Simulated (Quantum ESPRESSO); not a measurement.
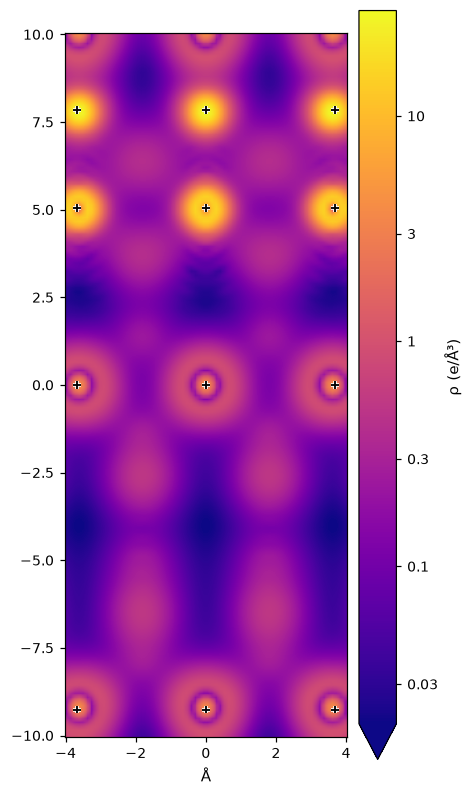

The valence electron density on a plane through atoms (crosses mark nuclei in the plane).

Level of theory: Quantum ESPRESSO, Kohn-Sham DFT of a periodic cell, PBE, SSSP 1.3 efficiency PBE.

Candidates:
A. CrCuSe$_{2}$, a = 3.68 Å, b = 3.68 Å, c = 19.37 Å, α = 90.00°, β = 90.00°, γ = 120.00°. Space group R3m; not relaxed (largest force 0.8 eV/Å); spin-polarised.
B. GaAs, a = 3.61 Å, b = 3.61 Å, c = 3.57 Å, α = 90.00°, β = 90.00°, γ = 120.00°. Space group P-6m2; a structure from a database of computed crystals, not necessarily the ambient phase; a generated structure, not necessarily the stable one.
C. Ta$_{2}$O$_{5}$, a = 3.68 Å, b = 3.90 Å, c = 6.22 Å, α = 90.00°, β = 90.00°, γ = 90.00°. Space group Pmmm; not relaxed (largest force 0.9 eV/Å); computed pressure about 9 GPa in this cell.

Question: Which candidate gave the map?

Answer: Candidate A: CrCuSe$_{2}$ on the (100) plane of the conventional cell, which holds Se, Cu and Cr.

Timing: 3 timed runs behind this (PBE single point; inputs of 2 to 7 atoms) needed 75 s to 20 min of wall time each, on 1 to 2 threads or MPI ranks of Arm Neoverse V1 or Intel Xeon Platinum 8488C (Sapphire Rapids). The hosts were shared with other jobs. The version of Quantum ESPRESSO was 7.5.
